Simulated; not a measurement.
Input of the run:

```
crystal:
  lattice:
    - [1.961022287, 1.1321967453, 6.4092213334]
    - [-1.961022287, 1.1321967453, 6.4092213334]
    - [0.0, -2.2643934905, 6.4092213334]
  atoms:
    - { symbol: Ga, position: [0.9975072168, 0.9975072168, 0.9975072168] }
    - { symbol: Ga, position: [0.5025834838, 0.5025834838, 0.5025834838] }
    - { symbol: P, position: [0.6251099324, 0.6251099324, 0.6251099324] }
    - { symbol: As, position: [0.124799357, 0.124799357, 0.124799357] }
basis:
  ecutwfc: 420
kpoints:
  mp_grid: { grid: [12, 12, 12] }
hamiltonian:
  xc: pbesol
scf:
  occupations: { method: gaussian, width: 0.01 }
  n_extra_bands: 16
output:
  eigenvalues: true
  optics: { e_range: [0, 14], sigma: 0.1, nscf_kmesh: { grid: [12, 12, 12] } }
checkpoint:
  read: start.run
  write: ck
  compress: false
  write_wavefunctions: false
  write_every: 100000
```

Launched with:
```bash
dft run input.yaml --threads 2 --pin off --max-ram 6144MiB --backend cpu --events-out ev --progress --plain --runs-dir out
```

What does the optical spectrum look like?

The smallest direct gap is 0.96 eV; the absorption coefficient reaches a twentieth of its peak at about 2.2 eV, so absorption builds up slowly above the gap. The most prominent peaks of the absorption coefficient (xx = yy) lie at 4.4 eV (20) and 5.9 eV (19), heights in 10⁵ cm⁻¹. For zz they lie at 4.4 eV (20) and 5.8 eV (19). Two diagonal components agree and the third differs: the response is uniaxial. It absorbs visible light at this level: direct transitions start below the visible range, in the infrared (semilocal gaps are too small, so the true onset lies higher).

Independent particles: no excitons or local fields.

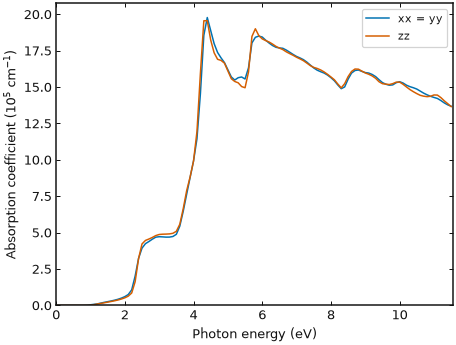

Optical absorption coefficient from interband transitions, 12×12×12 mesh, 0.1 eV broadening.

Run time: the PBEsol single point behind this (4 atoms in its input) took 5.5 min on 2 threads of Arm Neoverse V1, with a peak memory of 2 GiB. The host was shared, and the program was a development build.
